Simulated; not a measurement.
The coordinates of a crystal:

Space group P2_1/c (No. 14). a = 3.157 Å, b = 12.017 Å, c = 5.203 Å, α = 90.00°, β = 105.55°, γ = 90.00°
```tsv
atom	site	symmetry	x	y	z
Al	4e	1	0.5802	0.8342	0.1581
Al	4e	1	0.8189	0.5668	0.1781
O	4e	1	0.0183	0.8738	0.0061
O	4e	1	0.5964	0.6944	0.0057
O	4e	1	0.6731	0.9921	0.3099
```

### Describe what this structure looks like.

The formula is Al2O3. It is primitive monoclinic, space group P2_1/c (No. 14). It has 20 atoms to the cell (8 Al, 12 O). About every Al there are five O in a distorted trigonal bipyramidal arrangement at 1.80 to 2.05 Å. O takes three kinds of site: 4e with three Al in a distorted trigonal planar arrangement at 1.80 to 1.83 Å; 4e with three Al at 1.82 to 1.86 Å; 4e with four Al at 1.81 to 2.05 Å. The bonds build a three-dimensional framework.

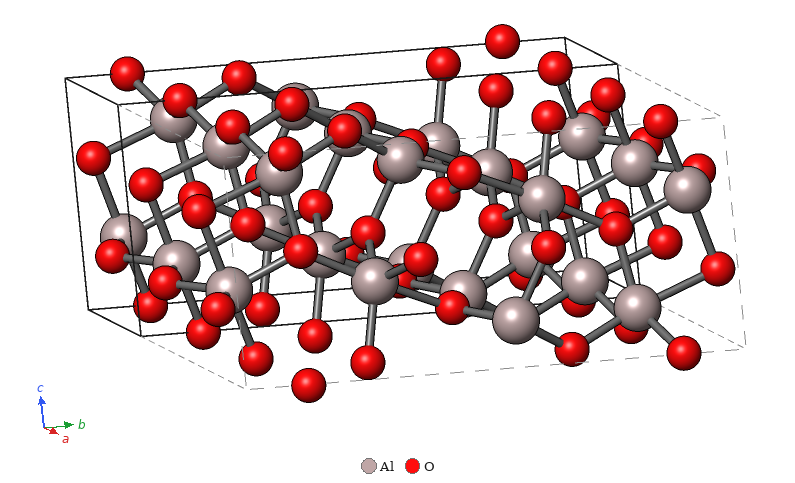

View slightly off an axis, drawn as a ball-and-stick model. Shown are 3×1×1 repeats of the conventional unit cell, one of them outlined in solid lines.

Starting structure: a structure listed in the Materials Project. Earlier steps of the study may have refined or changed the cell and positions. An electronic-structure calculation with the program was run on it.

At this level of theory the cell isn't at rest (compressed, at 7 GPa), so its distances can differ from those at equilibrium, the more so the softer the solid.

A run of the calculation behind this (20 atoms in its input) took 44 s on one thread of Arm Neoverse V2. Launch command: `dft run input.yaml --threads 1 --pin off --max-ram 2560MiB --backend cpu --events-out ev --progress --plain --runs-dir out`. The host was shared, so the time is rough. The program was a development build.
